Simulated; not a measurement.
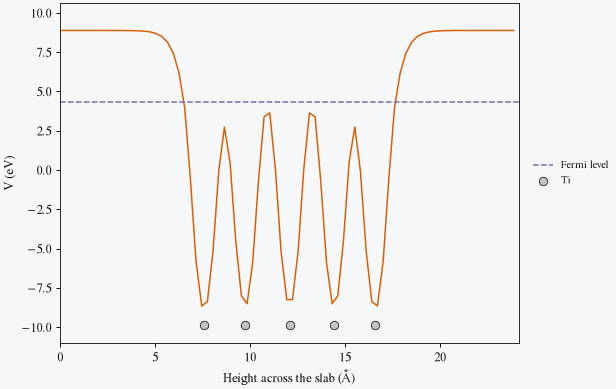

Plane-averaged electrostatic potential energy of an electron across the slab; circles at the bottom mark the heights of the atoms (positions after relaxation). System: a (001) slab cut from Ti (P6_3/mmc), 5 atoms in the cell. Level of theory: DFT PBEsol, scalar-relativistic, plane waves, PAW, no spin polarisation, 12×12×1 k mesh, 420 eV cutoff.

The work function is 4.57 eV, the same on both faces. The two vacuum levels agree, so the slab has no net dipole along its normal. The outermost atoms are 9.0 Å apart, which leaves 15.2 Å of vacuum in a cell 24.2 Å high.

A run of the PBEsol relaxation behind this (5 atoms in its input) took 25 s on one thread of Intel Xeon 6975P-C (Granite Rapids), with a peak memory of 0.47 GiB. The host was shared, and the program was a development build.
